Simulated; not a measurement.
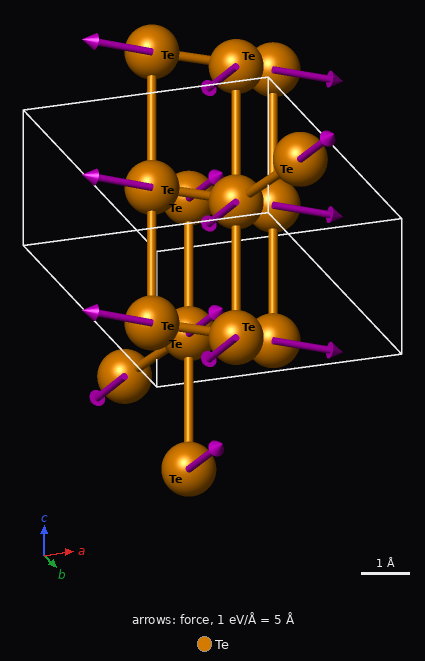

Starting geometry of a crystal of Te (set up in P2_12_12) with the computed forces as purple arrows. A ball-and-stick model of the cell of the calculation, seen from a free direction.

Method: DFT PBE, scalar-relativistic, plane waves, PAW. Settings: plane-wave cutoff 420 eV; k-point mesh 8 × 6 × 14; occupations gaussian; smearing width 0.1 eV; no spin polarisation; cell and atoms relaxed; force threshold 0.005 eV/Å; at most 80 steps.

Q: Is this structure relaxed? If not, where do the atoms go?

A: It isn't relaxed: the largest force vector, on Te atoms, is 0.32 eV/Å. The final displacements follow the starting forces only in part (cosine between the two patterns 0.38). The largest moves relative to the cell, 0.82 Å, are those of Te atoms. The drawn cell changes as follows: a 5.471 → 4.548 Å (−16.9 %), b 8.369 → 9.024 Å (+7.8 %), c 3.080 → 3.191 Å (+3.6 %); the volume changes by −7.2 %. Near-neighbour distances that change, for instance: Te–Te 3.916 → 3.204 Å, Te–Te 3.843 → 3.211 Å, Te–Te 2.737 → 3.195 Å, Te–Te 3.080 → 3.191 Å. New near contacts form: Te–Te (3.92 → 3.20 Å). The space group (tolerance 0.01 Å) goes from P2_12_12 (No. 18) to Pbam (No. 55). Over 11 accepted moves (12 points after the start) the energy falls by 0.365 eV per cell of the calculation. Largest force component: 0.23 eV/Å at the start, 0.0018 eV/Å at the end. The pressure goes from 0.74 to 0.01 GPa. At 1 point the geometry stayed and the basis and grid were re-selected for the new cell (energy shift of 0.3 meV per cell of the calculation at most each time). The run took 12 min on 2 threads of Arm Neoverse V1, with other jobs on the host, peak memory 0.95 GiB.
